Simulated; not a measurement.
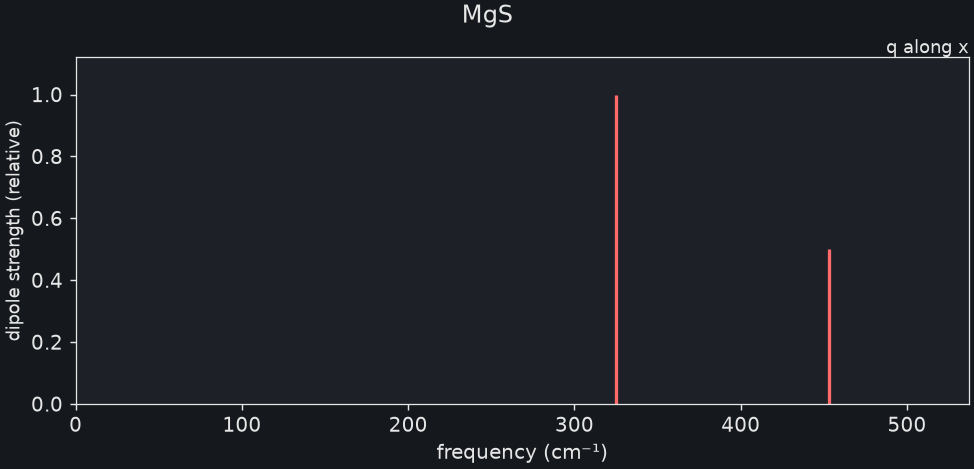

**Figure.** Polar optical modes, transverse and longitudinal, approaching the zone centre along x for MgS, space group Fm-3m (No. 225). The spectrum is scaled to its strongest line.

The transverse (TO, twofold) lines lie at 325.0 and the longitudinal (LO) ones at 453.0 cm⁻¹, the same along x, y and z by the cubic symmetry.

How it was computed, with an electronic-structure code: optical phonons of an insulator on the approach to the zone centre along x, y and z with the field of polar modes, imaginary frequencies are negative, field response on a mesh refined by the program; plane waves with PAW datasets. Level: PBEsol, no spin polarisation.

- wave cutoff: 420 eV
- k mesh: 8×8×8
- occupations: fixed
- pressure: 12 GPa

The given structure:
```xyz
2
Lattice="0.0000 2.4892 2.4892 2.4892 0.0000 2.4892 2.4892 2.4892 0.0000" Properties=species:S:1:pos:R:3 pbc="T T T"
Mg    0.0000    0.0000    0.0000
S     2.4892    2.4892    2.4892
```

Cost: the PBEsol phonon run behind this took 23 s (wall time) on one thread of Intel Xeon Platinum 8259CL (Skylake/Cascade Lake), with a peak memory of 0.47 GiB. The host was shared, and the program was a development build.
